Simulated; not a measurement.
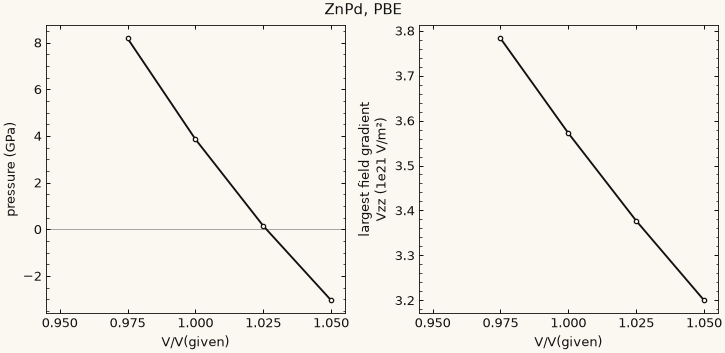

The figure shows the pressure and largest field gradient Vzz against V/V(given) for ZnPd, space group P4/mmm (No. 123).

Cell as given: a = 2.899 Å, b = 2.899 Å, c = 3.346 Å, α = 90.00°, β = 90.00°, γ = 90.00°; 2 atoms.

Computed with an electronic-structure code: periodic Kohn-Sham DFT of a crystal at fixed atoms, scaled to the stated factor times the given cell; pressure positive in compression. Level: PBE.

method frozen-core PAW; relativity scalar; k mesh 14×14×12; occupations Fermi–Dirac; smearing width 0.08 eV; wave cutoff 420 eV; PAW set soft_2.

V(given) is 14.06 Å³/atom.

The point at V/V(given) 0.950 is left out of the plot. What does the calculation give there?

```
V/V(given)  pressure (GPa)  largest field gradient Vzz (1e21 V/m²)
     0.950            13.2                                   4.007
```

Caveats: field gradient without spin-orbit coupling on heavy atoms; no gap: field gradients move with the k mesh; the atomic fractions, and in a volume scan the shape, are frozen while scaling, which makes layered, chain and framework solids too stiff.

Time and hardware: 5 timed runs behind this (inputs of 2 atoms) took 5.1 to 16 s of wall time each (median 5.5 s), on one thread (processor not recorded). Launch command: `dft run input.yaml --threads 1 --pin off --max-ram 2048MiB --backend cpu --events-out ev --progress --plain --runs-dir out`. The program was a development build.
